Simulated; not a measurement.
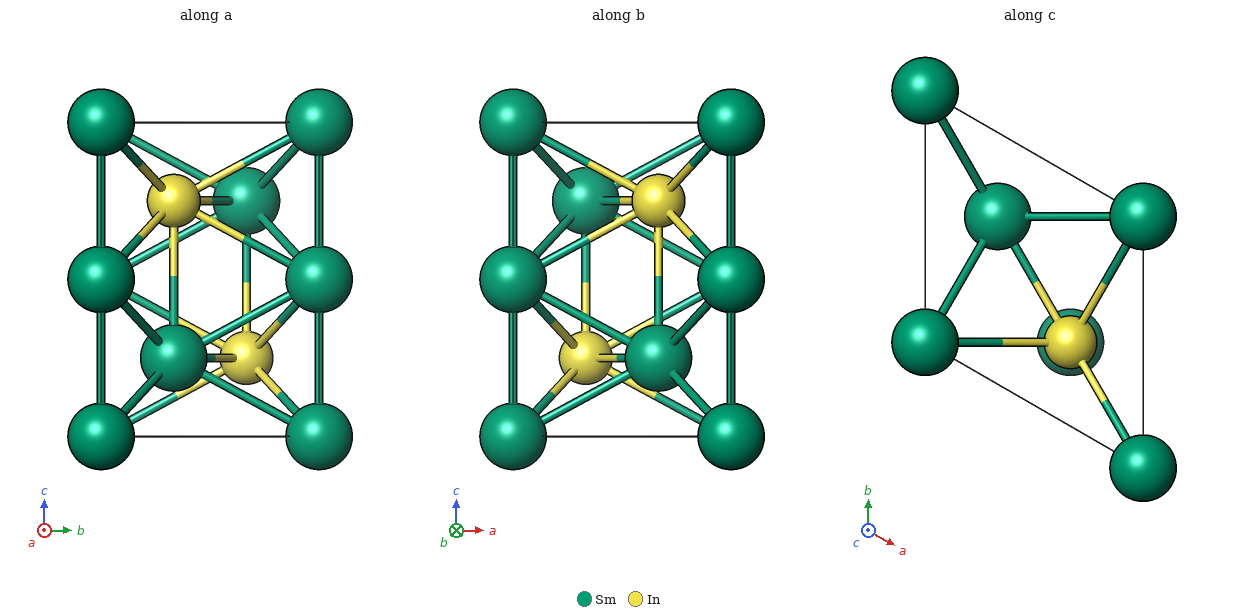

Shown here is a ball-and-stick view of the crystal, taken along the a axis, along the b axis and along the c axis. The parallelepiped is the conventional unit cell.

Contacts drawn as bonds: In–Sm up to 3.75 Å, Sm–Sm up to 3.75 Å (cut-off distances).

The composition is Sm$_{2}$In.

Identify the structure type.

Ni₂In type.

What is the topology of the bonding, in broad terms?

The bonds build a three-dimensional framework.

The starting point was a structure as deposited in the Crystallography Open Database. It was set up as input for a calculation with the program.

The run behind this (6 atoms in its input) was stopped at its time limit after 15 min of wall time on 2 threads (processor not recorded). The program was a development build.
